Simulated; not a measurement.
Start from this file.

```yaml
crystal:
  lattice:
    - [5.88840, 0.00000, 0.00000]
    - [0.00000, 8.44391, 0.00000]
    - [-2.52233, 0.00000, 4.43250]
  atoms:
    - { symbol: Cs, position: [0.00000, 0.00000, 0.00000] }
    - { symbol: Cs, position: [0.50000, 0.50000, 0.00000] }
```

### What crystal do these data define?

The element is caesium. The space group is C2/m (No. 12); the lattice is base-centred monoclinic. The cell holds two atoms. Cs is linked to eight Cs in a distorted cubic arrangement at 5.10 to 5.57 Å. The bonds build a three-dimensional framework.

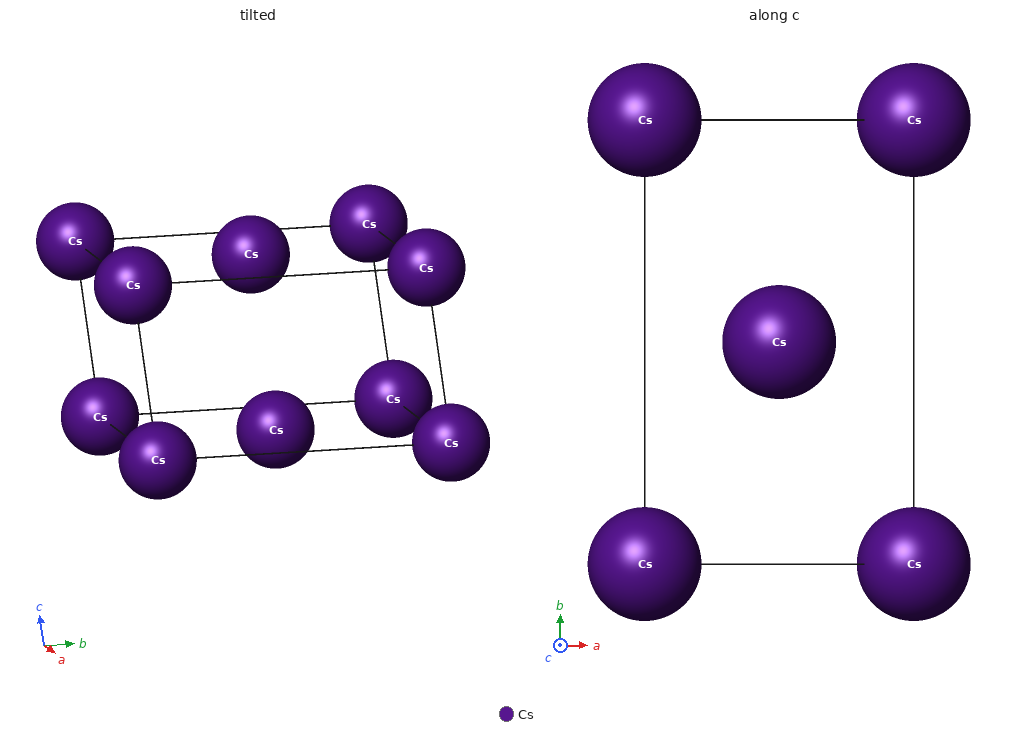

A spheres-only rendering, viewed slightly off an axis and along the c axis. Atoms at the boundary of the conventional unit cell (the box) are drawn once for each face, edge or corner they touch. Colours: caesium purple.

Starting structure: a structure listed in the Materials Project. The cell was then strained or its atoms displaced on purpose. It went into a calculation with the program.

Cost: the PBEsol single point behind this took 16 s (wall time) on one thread (processor not recorded). The program was a development build.
